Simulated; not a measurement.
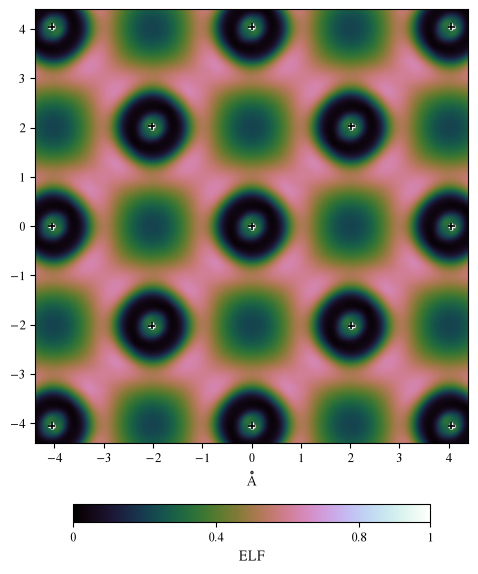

The ELF on a plane through atoms (crosses mark nuclei in the plane).

Level of theory: Kohn-Sham DFT of a periodic cell, PBE, built-in PAW.

Candidates:
A. AlNi, a = 4.66 Å, b = 2.83 Å, c = 4.17 Å, α = 90.00°, β = 109.27°, γ = 90.00°. Space group C2/m; a structure from a database of computed crystals, not necessarily the ambient phase; computed pressure about −4 GPa in this cell; the program warned that a starting moment wasn't kept; spin-polarised, but the moments vanished.
B. CuCl2, a = 4.55 Å, b = 4.55 Å, c = 4.35 Å, α = 90.00°, β = 90.00°, γ = 90.00°. Space group P4/mmm; a structure from a database of computed crystals, not necessarily the ambient phase.
C. Al, a = 4.05 Å, b = 4.05 Å, c = 4.05 Å, α = 90.00°, β = 90.00°, γ = 90.00°. Space group Fm-3m.

### Which candidate gave the map?

Candidate C: Al on the (100) plane of the conventional cell, which holds Al. Al–Al (2.86 Å): the ELF peaks at about 0.65 between the atoms.

Cost: 3 timed runs behind this (PBE single point) took 0.35 to 7.8 s of wall time each, on 2 threads of Arm Neoverse N1 or Arm Neoverse V2. The hosts were shared with other jobs. The program was a development build.
